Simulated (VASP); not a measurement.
```
Ge
1.0
     6.96834    0.00000    0.00000
     0.00000    6.96834    0.00000
     0.00000    0.00000    6.96834
Ge
16
Direct
  0.14945 0.14945 0.14945
  0.64945 0.64945 0.64945
  0.35055 0.14945 0.85055
  0.85055 0.64945 0.35055
  0.14945 0.85055 0.35055
  0.64945 0.35055 0.85055
  0.85055 0.35055 0.14945
  0.35055 0.85055 0.64945
  0.35055 0.35055 0.35055
  0.85055 0.85055 0.85055
  0.14945 0.35055 0.64945
  0.64945 0.85055 0.14945
  0.35055 0.64945 0.14945
  0.85055 0.14945 0.64945
  0.64945 0.14945 0.35055
  0.14945 0.64945 0.85055
```

Space group Ia-3; a cell that goes back to a database of computed crystals (as listed there, or changed since), not necessarily the ambient phase; computed pressure about 3 GPa in this cell.

The calculation used Kohn-Sham DFT of a periodic cell, PBE, VASP PAW PBE potentials, recommended (VASP 6.6.1).

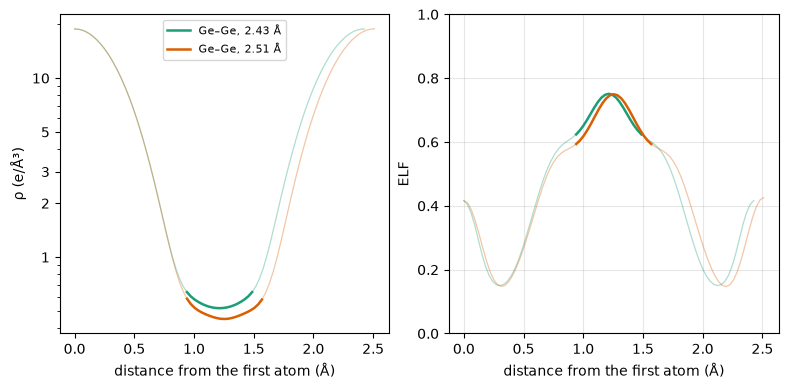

Ge. Valence pseudo-density and electron localisation function along straight lines between neighbouring atoms. Thin, pale parts lie inside the atomic spheres.

The density is the valence pseudo-density of a PAW calculation; it isn't the true density close to the nuclei.

Compare the contacts.

Answer. Ge–Ge (2.43 Å): ρ is about 0.52 e/Å³ halfway; the ELF peaks at about 0.75 between the atoms, as expected for a shared electron pair.
Ge–Ge (2.51 Å): ρ at the midpoint is about 0.45 e/Å³; the ELF peaks at about 0.75 between the atoms.

Time and hardware: the PBE single point behind this (8 atoms in its input) took 3.6 min (wall time) on one MPI rank of Intel Xeon Platinum 8488C (Sapphire Rapids). The command was `mpirun -np 1 vasp_std > vasp.out`. The host was shared, so the time is rough.
